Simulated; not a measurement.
Take the following structure.

```yaml
crystal:
  lattice:
    - [5.68969, 0.00000, 0.00000]
    - [-1.89656, 5.36430, 0.00000]
    - [0.00000, 0.00000, 22.64562]
  atoms:
    - { symbol: Ta, position: [0.25000, 0.25000, 0.35045] }
    - { symbol: Ta, position: [0.25000, 0.75000, 0.35045] }
    - { symbol: Ta, position: [0.75000, 0.25000, 0.35045] }
    - { symbol: Ta, position: [0.75000, 0.75000, 0.35045] }
    - { symbol: Ta, position: [0.50044, 0.50008, 0.45083] }
    - { symbol: Ta, position: [0.49960, 0.00037, 0.44843] }
    - { symbol: Ta, position: [0.00002, 0.50000, 0.45084] }
    - { symbol: Ta, position: [0.99991, 0.99957, 0.45082] }
    - { symbol: Ta, position: [0.75212, 0.74791, 0.55190] }
    - { symbol: Ta, position: [0.72899, 0.23250, 0.55173] }
    - { symbol: Ta, position: [0.26746, 0.77096, 0.55179] }
    - { symbol: Ta, position: [0.24448, 0.25546, 0.55230] }
    - { symbol: I, position: [0.99210, 0.50743, 0.64955] }
    - { symbol: H, position: [0.57389, 0.92637, 0.60214] }
```

What crystal do these data define?

It has the composition Ta$_{12}$HI. Content of the cell: 12 Ta, 1 H, 1 I (Z = 1).

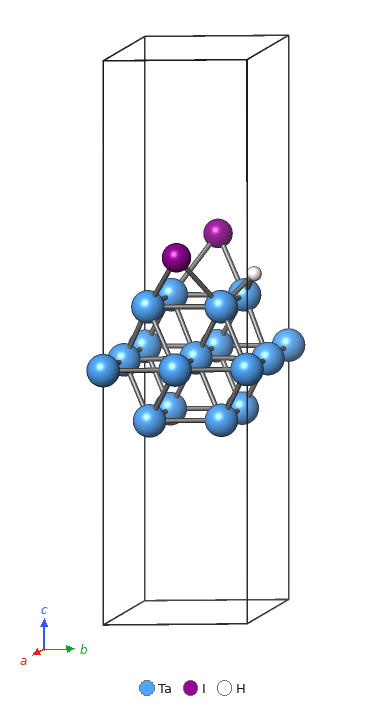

Shown here is a ball-and-stick view of the crystal, taken slightly off an axis. The simulation cell is drawn as a box. Colours: tantalum blue, hydrogen white, iodine pink.

The initial geometry was a structure based on an entry of the Crystallography Open Database, from which, or from its relaxed cell, a slab was cut and an adsorbate added. Earlier steps of the study, as a rule a relaxation of our own, may have changed the cell and positions, so they can lie some per cent off the listed ones. The program was used for an electronic-structure calculation on it.

Time and hardware: the PBE+D3(BJ) single point behind this (14 atoms in its input) needed 9.7 s (wall time) on 4 threads of Intel Xeon 6975P-C (Granite Rapids), with a peak memory of 1.8 GiB. Launch command: `dft run input.yaml --threads 4 --pin off --max-ram 10240MiB --backend cpu --events-out ev --progress --plain --runs-dir out`. The host was shared with other jobs. The program was a development build.
